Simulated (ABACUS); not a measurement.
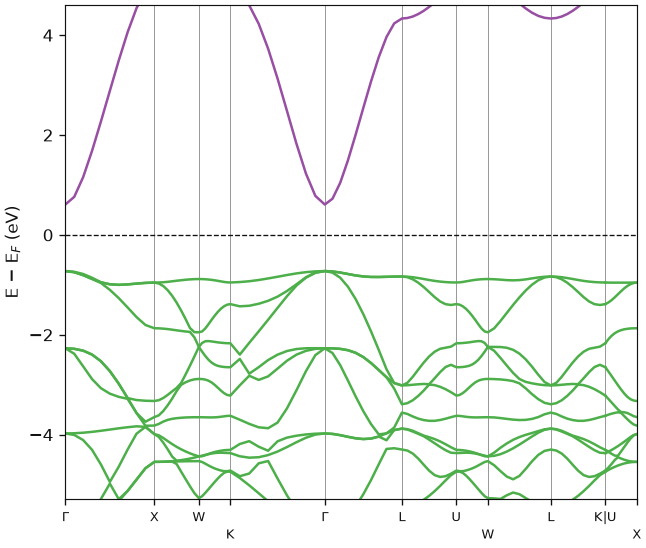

Band structure. Energies are counted from the Fermi level.

System: fluorite-type HgF2, space group Fm-3m, 3 atoms in the primitive cell.

Space group Fm-3m (No. 225). a = 5.540 Å, b = 5.540 Å, c = 5.540 Å, α = 90.00°, β = 90.00°, γ = 90.00°
```csv
atom,site,symmetry,x,y,z
Hg,4a,m-3m,0.0000,0.0000,0.0000
F,8c,-43m,0.2500,0.2500,0.7500
```

ABACUS; r2SCAN, SG15 ONCV 1.2 PBE, no spin polarisation, no spin-orbit coupling, 1320 eV cutoff, Fermi-Dirac smearing of 0.05 eV.

> Is there a gap? Give its size, its kind and where the band edges lie.

A semiconductor. The gap along this path is 1.33 eV and direct: both edges lie at Γ.

> How many bands meet at the valence-band top?

Three bands meet at the valence-band top at Γ: it is triply degenerate (spin aside).

> What are the direct gaps at L and Γ?

The direct gaps are 5.17 eV at L and 1.33 eV at Γ.

The density is read from an earlier self-consistent run, whose mesh may be coarse. The potentials were made for another functional. Spin-orbit coupling is left out, which matters for Hg. LDA, GGA and most meta-GGA functionals understate gaps.

The ABACUS run behind this (3 atoms in its input, one SCF iteration) needed 2 min of wall time on 4 MPI ranks of Intel Xeon Platinum 8259CL (Skylake/Cascade Lake). Command: `OMP_NUM_THREADS=1 mpirun -np 4 abacus > log`. The host was shared with other jobs, which can slow a run.
